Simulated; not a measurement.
Scan of the density cutoff.
- system: Ti₂O (P-3m1, 3 atoms in the cell)
- method: DFT PBEsol, scalar-relativistic, plane waves, PAW; cutoff 420 eV, 18×18×10 k-mesh, Gaussian smearing of 0.1 eV
ΔE is the free energy less its value at the largest setting, 3780 eV.
The atoms sit off their equilibrium sites.
Values: 840 eV, 1260 eV, 1680 eV and 3780 eV.

How do the results converge (to 1 meV/atom)?

The free energy is within 1 meV/atom of the largest setting's value from 1260 eV on. It is off by −1.7 meV/atom at 840 eV.

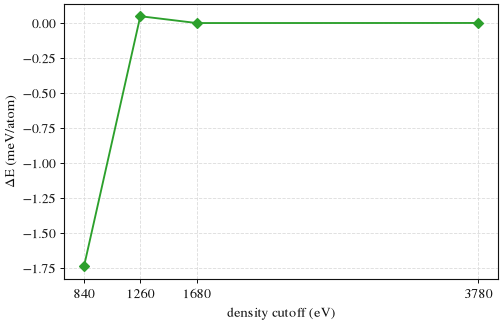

Cost: 4 timed runs behind this (PBEsol single point) took 9.4 to 44 s of wall time each, on one thread of Intel Xeon Platinum 8488C (Sapphire Rapids) or Intel Xeon at 2.5 GHz (Skylake/Cascade Lake). Shared hosts; development build.
